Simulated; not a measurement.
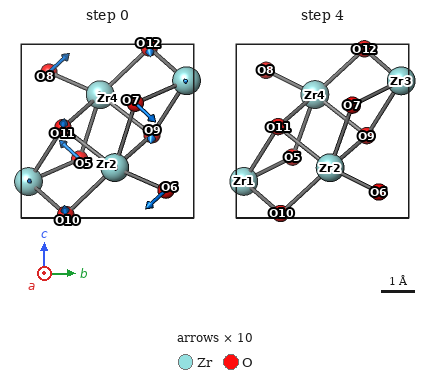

The structure of a crystal of ZrO₂ (a generated structure, set up in P2_1/c) before (left) and after (right) a relaxation, at one scale. The blue arrows give the displacements, magnified 10 times.

The picture is a ball-and-stick view of the cell of the calculation, seen along the a axis.

Theory: DFT, PBE, plane-wave PAW, default files, scalar-relativistic, frozen cores. (plane-wave cutoff 420 eV; k-point mesh 6 × 6 × 6; occupations fermi dirac; smearing width 0.02 eV; no spin polarisation; potentials kind: paw, frozen_core: stored; atoms relaxed in a fixed cell; force threshold 0.02 eV/Å; at most 60 steps)

Question: Summarise the run.

Answer: The energy falls by 2.2 meV per atom in 4 geometry steps. Largest force component: 0.2 eV/Å at the start, 0.0099 eV/Å at the end. The largest moves, 0.098 Å, are those of O5, O6, O7 and O8. O8 goes along [−1 2 2]. Largest moves by element: O 0.098 Å, Zr 0.014 Å. The cell stays as it was. Near-neighbour distances that change, for instance: Zr1–O12 2.279 → 2.320 Å, Zr1–O10 2.204 → 2.170 Å, Zr1–O8 2.197 → 2.177 Å, Zr1–O5 2.076 → 2.061 Å. The space group stays P2_1/c (No. 14).

Run time: the run behind this (12 atoms in its input) needed 13 s of wall time on 4 threads of AMD EPYC 9R45 (Zen 5), with a peak memory of 1 GiB. Launch command: `dft run input.yaml --threads 4 --pin off --max-ram 8192MiB --backend cpu --events-out ev --progress --plain --runs-dir out`. The host was shared, so the time is rough. The program was a development build.
